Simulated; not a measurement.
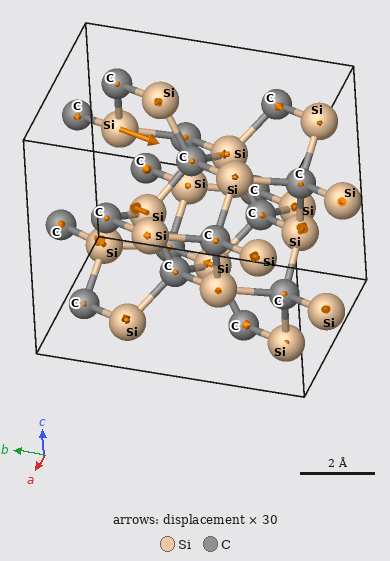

A relaxation of a defect cell of composition Si18C17 (cell charge +3). The starting structure is drawn; orange arrows show the displacements, 30 times their true length.

Style: ball-and-stick. Shown: the cell of the calculation, from a free direction.

Case: C vacancy (site b), charge +3, atoms relaxed at the host's cell.

Theory: DFT PBE, scalar-relativistic, plane waves, PAW. Settings: plane-wave cutoff 420 eV; k-point mesh 2 × 2 × 2; occupations gaussian; smearing width 0.01 eV; mesh shifted by (0.5, 0.5, 0.5); collinear spin; atoms relaxed in a fixed cell; force threshold 0.025 eV/Å; at most 45 steps.

Atoms of which element are displaced furthest, and by how much?

Answer. Silicon: up to 0.039 Å, against 0.010 Å for carbon.

What did the optimiser do to the structure, and how much energy did it gain?

Answer. The largest move is that of a Si atom, 0.039 Å roughly along [0 −3 −1]. Largest moves by element: Si 0.039 Å, C 0.010 Å. The lattice vectors keep their values. Some distances before and after: C–Si 1.904 → 1.869 Å, C–Si 1.843 → 1.868 Å, C–Si 1.882 → 1.868 Å, C–Si 1.888 → 1.899 Å. The energy falls by 51.1 meV per cell of the calculation in 3 geometry steps. Largest force component: 0.74 eV/Å at the start, 0.0097 eV/Å at the end. The program noted that the starting moments weren't kept. Cost: 66 s on 4 threads of Arm Neoverse V1, on a shared host, peak memory 1.1 GiB.

Limits of the set-up: the k-point mesh may be coarse for a cell with partly filled bands; the periodic images lie only 7.4 Å apart, so the values are limited by the cell's size; the cell is charged, on a uniform background, and energies carry no finite-size correction.
